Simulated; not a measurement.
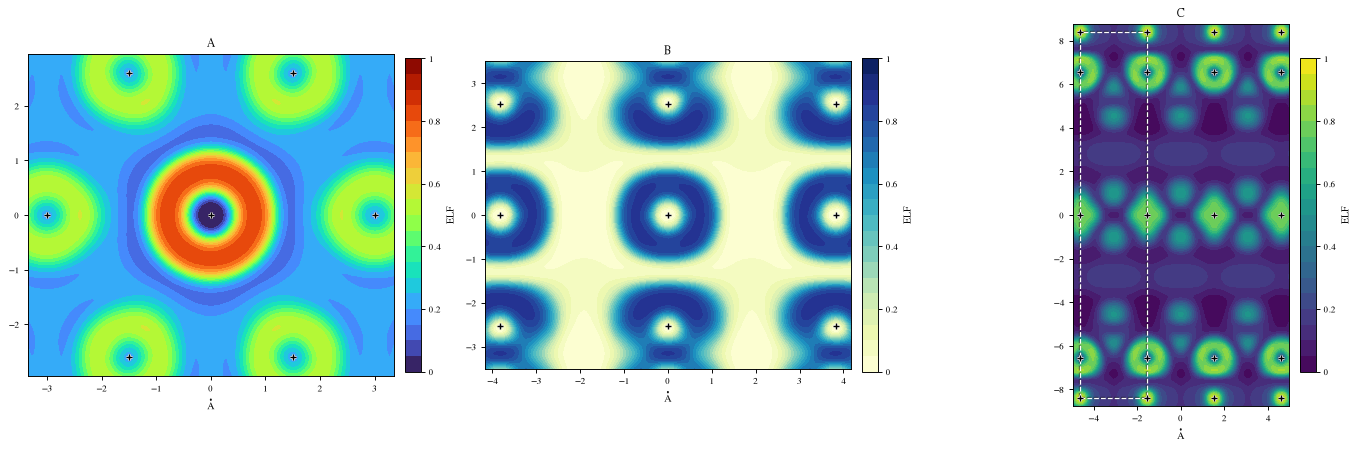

The ELF of 3 systems, each on a plane through atoms (crosses mark nuclei in the plane).

Theory: DFT, PBEsol, PAW with the program's default frozen-core files, scalar-relativistic.

System 1: SrN₂, the (100) plane of the conventional cell. Space group I4/mmm; not relaxed (largest force 1.1 eV/Å).

```
CELL_PARAMETERS angstrom
3.82456 0.00000 0.00000
0.00000 3.82456 0.00000
0.00000 0.00000 6.30347
ATOMIC_POSITIONS crystal
Sr 0.00000 0.00000 0.00000
Sr 0.50000 0.50000 0.50000
N 0.00000 0.00000 0.40240
N 0.50000 0.50000 0.90240
N 0.00000 0.00000 0.59760
N 0.50000 0.50000 0.09760
```

System 2: LaPd₃, the (001) plane of the conventional cell. Space group R-3m; changed on purpose from its base cell (equal xy, yz and zx shear strains of -1 %, PAW files); computed pressure about −6 GPa in this cell; computed without spin polarisation.

```xyz
12
Lattice="4.2491 -4.2491 0.0000 0.0000 4.2491 -4.2491 4.1857 4.1857 4.1857" Properties=species:S:1:pos:R:3 pbc="T T T"
La    0.0000    0.0000    0.0000
La    4.2280   -0.0212   -0.0211
La    4.2069    4.2069   -0.0423
Pd    0.0000    2.1246   -2.1246
Pd    4.2280    2.1034   -2.1457
Pd    4.2069    2.0823    2.0823
Pd    2.1246    0.0000   -2.1246
Pd    2.1034    4.2280   -2.1457
Pd    6.3314   -0.0422    2.0823
Pd    2.1246   -2.1246    0.0000
Pd    2.1034    2.1034   -0.0211
Pd    6.3314    2.0823   -0.0423
```

System 3: CuRhO₂, the (010) plane of the conventional cell. Space group R-3m; changed on purpose from its base cell (zz strain of -2 %, PAW files); not relaxed (largest force 1.3 eV/Å); computed pressure about 3 GPa in this cell; computed without spin polarisation.

Q: Which map belongs to which system?

A: Panel A is system 2, LaPd₃: the plane holds La and Pd. La–Pd (3.00 Å): the ELF is about 0.15 at the midpoint (no localised pair shows between them). Panel B is system 1, SrN₂: the plane holds Sr and N. Sr–N (2.54 Å): the ELF is about 0.05 at the midpoint: a closed-shell, largely ionic contact. Panel C is system 3, CuRhO₂: the plane holds Cu, Rh and O. Cu–O (1.87 Å): the ELF peaks at about 0.85 in the valence shell of O, 0.6 Å from its nucleus, and is about 0.25 at the midpoint; no shared electron pair shows on this line.

Cost: 3 timed runs behind this (inputs of 3 to 4 atoms) took 7.2 to 9.4 s of wall time each, on one thread of various AMD EPYC and Intel Xeon processors. Launch command: `dft run input.yaml --threads 1 --pin off --max-ram 4096MiB --backend cpu --events-out ev --progress --plain --runs-dir out`. The hosts were shared, so the times are rough. The program was a development build.
